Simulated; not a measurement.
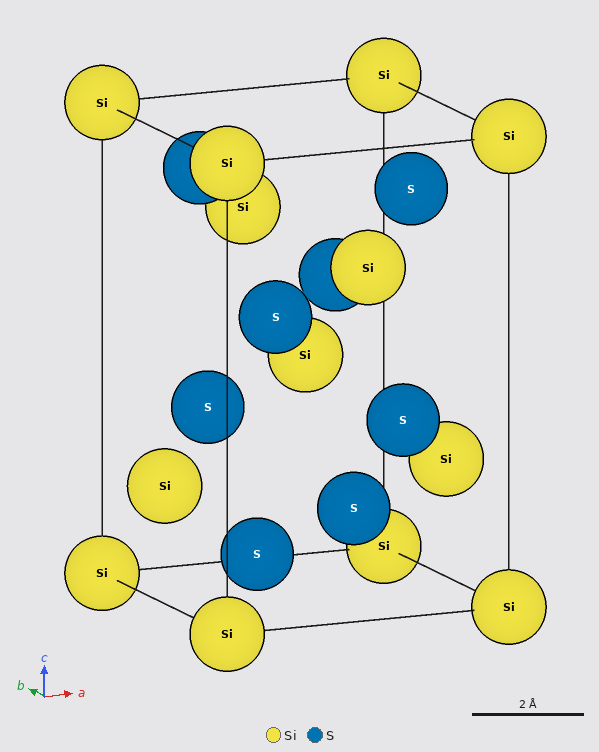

Shown here is a spheres-only view of the crystal, taken slightly off an axis. Lines trace the edges of the conventional unit cell.

SiS2, space group I-42d (No. 122), a = 5.557 Å, b = 5.557 Å, c = 8.691 Å, α = 90.00°, β = 90.00°, γ = 90.00°. Source of the structure: a structure based on an entry of the Crystallography Open Database. Earlier steps of the study, as a rule a relaxation of our own, may have changed the cell and positions, so they can lie some per cent off the listed ones. It was run through an electronic-structure code as a DFT input.

This one geometry was computed with an electronic-structure code (DFT, plane waves, PAW) at three levels of theory: PBE, r2SCAN and HSE06. It was relaxed beforehand with r2SCAN.

**Which level gives the highest pressure at this volume, and what does that say about its equilibrium volume?**

Highest: PBE (1.9 GPa), which points to the largest equilibrium volume. Lowest, with the smallest volume: r2SCAN (0.0 GPa) and HSE06 (-0.1 GPa). Levels within 0.5 GPa of each other can't be told apart.

**How does the band gap change with the level of theory?**

PBE: a gap of 3.19 eV, indirect; r2SCAN: a gap of 3.54 eV, indirect; HSE06: a gap of 4.20 eV, indirect.

**Collect the results in a table.**

| level | cutoff (eV) | k-mesh of the run's cell | gap (eV) | pressure (GPa) |
| --- | --- | --- | --- | --- |
| PBE | 420 | 6×6×6 | 3.19 | 1.9 |
| r2SCAN | 500 | 6×6×6 | 3.54 | 0.0 |
| HSE06 | 420 | 4×4×4 | 4.20 | -0.1 |

Gaps are taken on the k-mesh, the band path or extra points of each run.

Wall-clock times with 6 atoms in the input: PBE single point, 3 s; r2SCAN single point, 6.7 s; HSE06 single point, 67 s. They ran on 4 threads of Arm Neoverse V1. Launch command: `dft run input.yaml --threads 4 --pin off --max-ram 4608MiB --backend cpu --events-out ev --progress --plain --runs-dir out`. Each time covers all that its run computed. The hosts were shared with other jobs. The program was a development build.
